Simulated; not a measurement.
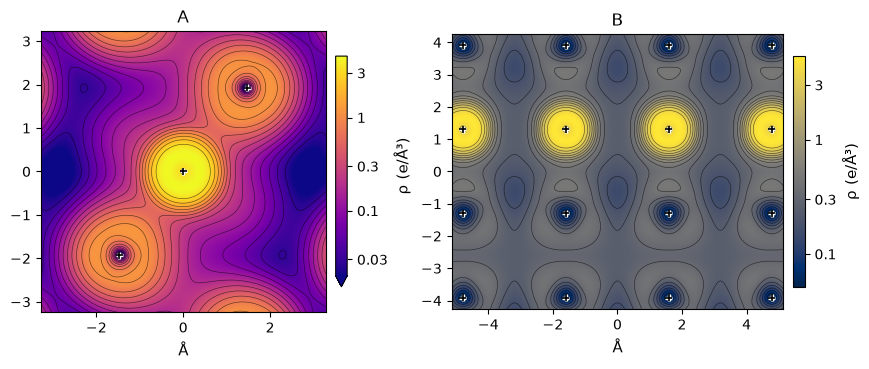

The valence pseudo-density of 2 systems, each on a plane through atoms (crosses mark nuclei in the plane).

The calculation used DFT, PBE, PAW with the program's default frozen-core files, scalar-relativistic.

System 1: TaS2, the (110) plane of the conventional cell. Space group P-1; changed on purpose from its base cell (equal xy, yz and zx shear strains of +1 %, PAW files); not relaxed (largest force 1.2 eV/Å); computed pressure about 9 GPa in this cell; computed without spin polarisation.

```yaml
crystal:
  lattice:
    - [-1.66050, 2.89281, 0.00613]
    - [3.35000, 0.01675, 0.01675]
    - [-0.02930, -0.02930, -5.86000]
  atoms:
    - { symbol: Ta, position: [0.00000, 0.00000, 0.00000] }
    - { symbol: S, position: [0.66667, 0.33333, 0.75000] }
    - { symbol: S, position: [0.33333, 0.66667, 0.25000] }
```

System 2: Si2W, the (100) plane of the conventional cell. Space group I4/mmm; computed pressure about 6 GPa in this cell.

```
Si W
1.0
     3.19044    0.00000    0.00000
     0.00000    3.19044    0.00000
     0.00000    0.00000    7.82711
Si W
4 2
Cartesian
  0.0000 0.0000 2.6064
  1.5952 1.5952 6.5200
  0.0000 0.0000 5.2207
  1.5952 1.5952 1.3071
  0.0000 0.0000 0.0000
  1.5952 1.5952 3.9136
```

Question: Match each panel to its system.

Answer: Panel A is system 1, TaS2: the plane holds Ta and S. Ta–S (2.42 Å): the density is about 0.57 e/Å³ at the midpoint. Panel B is system 2, Si2W: the plane holds Si and W. Si–W (2.61 Å): the density is about 0.42 e/Å³ at the midpoint.

Cost: of two timed runs behind this (inputs of 3 atoms), the shorter took 14 s of wall time and the longer 23 s, on one thread of Arm Neoverse V1. Launch command: `dft run input.yaml --threads 1 --pin off --max-ram 6144MiB --backend cpu --events-out ev --progress --plain --runs-dir out`. The hosts were shared, so the times are rough. The program was a development build.
